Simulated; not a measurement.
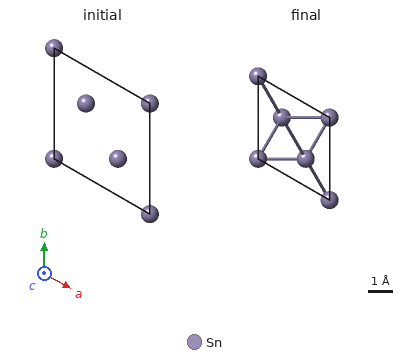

The structure of a crystal of Sn (set up in R-3m) (coarse preliminary run) before (left) and after (right) a relaxation, at one scale.

Style: ball-and-stick. Shown: the conventional cell (3 times the calculation's cell), along the c axis. Lengths and directions refer to the drawn axes.

Case: 5 of 5 Li taken out, relaxed.

Theory: DFT r2SCAN, scalar-relativistic, plane waves, PAW. (plane-wave cutoff 500 eV; k-point mesh 6 × 6 × 6; occupations gaussian; smearing width 0.1 eV; no spin polarisation; cell and atoms relaxed; force threshold 0.0325 eV/Å; at most 70 steps)

**Summarise the run.**

The energy falls by 1257 meV per atom in 8 accepted moves (10 points after the start). The largest force component goes from 0.065 to 0.014 eV/Å. The pressure goes from −3.53 to 0.04 GPa. The line search rejected the trial step at point 6 of the run, counted from 0. At 1 point the geometry stayed and the basis and grid were re-selected for the new cell (energy shift of 1.5 meV per atom at most each time). The largest moves relative to the cell, 0.35 Å, are those of Sn atoms. Cell: a = b 4.707 → 3.511 Å (−25.4 %), c 19.720 → 16.309 Å (−17.3 %). Volume −54.0 %. Near-neighbour distances that change, for instance: Sn–Sn 4.584 → 3.109 Å, Sn–Sn 2.882 → 3.079 Å. New near contacts form: Sn–Sn (4.58 → 3.11 Å). The space group stays R-3m (No. 166). The run took 58 s on 2 threads of Arm Neoverse V1, with other jobs on the host, peak memory 0.71 GiB.
